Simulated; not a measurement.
Here is a crystal structure:

```xyz
2
Lattice="2.4560 0.0000 0.0000 1.2280 2.1270 0.0000 1.2280 0.0000 3.3480" Properties=species:S:1:pos:R:3 pbc="T T T"
C     1.1219    0.8151    0.1500
C     3.7901    1.3119    3.1980
```

Summarise the structure in words.

Answer. The element is carbon. It is primitive triclinic, space group P-1 (No. 2). The cell holds two atoms. Each C atom is coordinated by three C at 1.17 to 1.67 Å. The contacts within bonding distance build C layers parallel to (001).

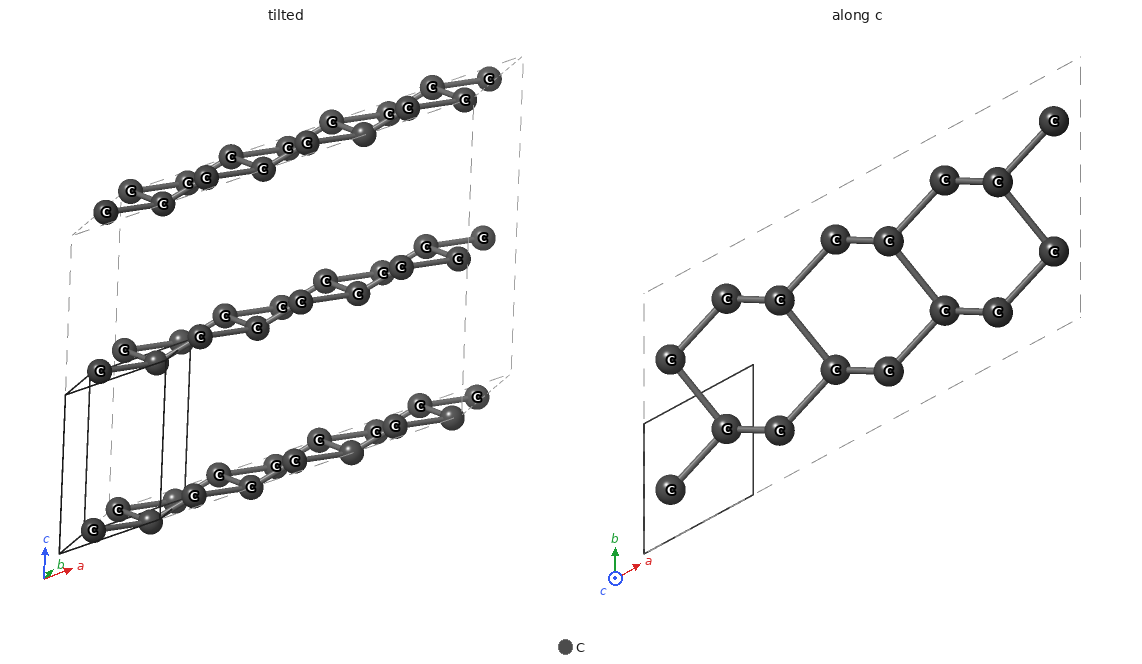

Crystal structure, ball-and-stick style, seen slightly off an axis and along the c axis. The picture spans 4×2×2 cells, one conventional unit cell being drawn with solid lines.

The structure comes from a structure as deposited in the Crystallography Open Database. The cell was then strained or its atoms displaced on purpose. It was the input of a calculation with the program.

At this level of theory the cell isn't at rest (compressed, at 34 GPa and force components up to 16.0 eV/Å), so its distances can differ from those at equilibrium, the more so the softer the solid.

Cost: the LDA single point behind this (2 atoms in its input) took 6.7 s on one thread of Intel Xeon 6975P-C (Granite Rapids), with a peak memory of 0.51 GiB. Launch command: `dft run input.yaml --threads 1 --pin off --max-ram 2560MiB --backend cpu --events-out ev --progress --plain --runs-dir out`. The host was shared, so the time is rough. The program was a development build.
